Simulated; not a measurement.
Cell and atoms:

```xyz
6
Lattice="2.9714 0.0000 0.0000 0.0000 3.4951 0.0000 0.0000 0.0000 8.4095" Properties=species:S:1:pos:R:3 pbc="T T T"
Ti    0.0000    0.0000    0.0000
Si    1.4857    1.7475    6.9769
Si    0.0000    0.0000    5.6374
Ti    1.4857    1.7475    4.2047
Si    0.0000    0.0000    2.7721
Si    1.4857    1.7475    1.4326
```

**Describe what this structure looks like.**

This is TiSi₂. The symmetry is that of Immm (No. 71), on a body-centred orthorhombic lattice. One cell contains 2 Ti, 4 Si, 6 atoms in all. Around each Ti lie ten Si at 2.70 to 2.77 Å. Some metal-metal contacts may not be counted. The bonds build a three-dimensional framework.

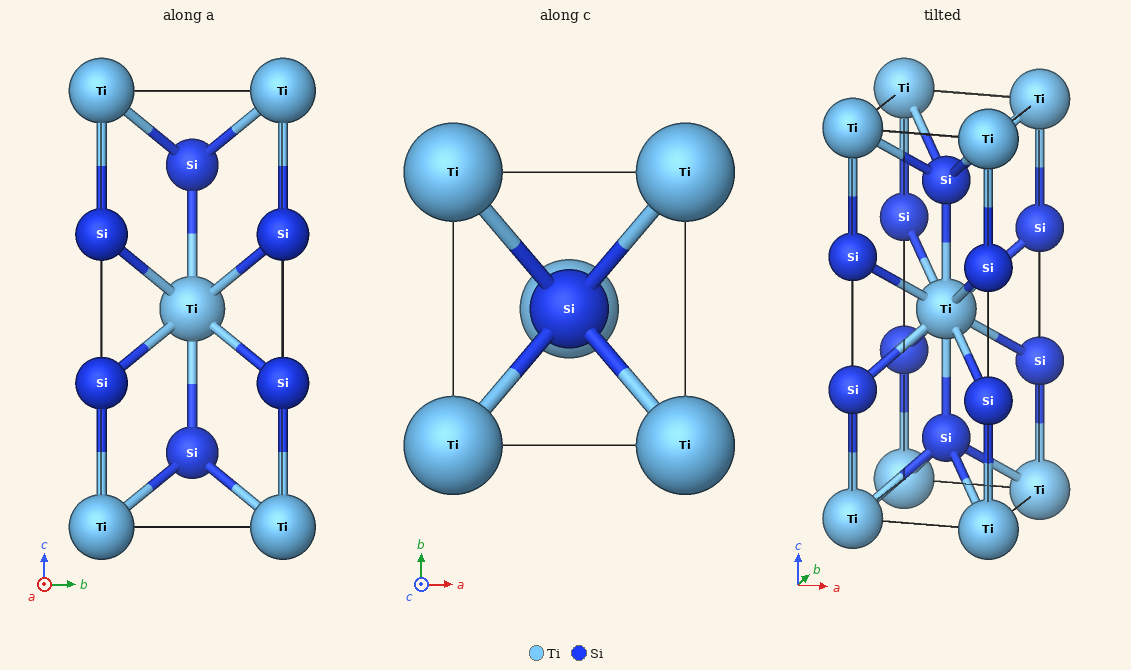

Shown here is a ball-and-stick view of the crystal, taken along the a axis, along the c axis and slightly off an axis. The parallelepiped is the conventional unit cell.

Its origin is a structure listed in the Materials Project. The cell was then strained or its atoms displaced on purpose. A calculation with the program used it as input.

The PBE single point behind this (3 atoms in its input) took 16 s of wall time on one thread of AMD EPYC 9R45 (Zen 5), with a peak memory of 1.1 GiB. The host was shared, so the time is rough. The program was a development build.
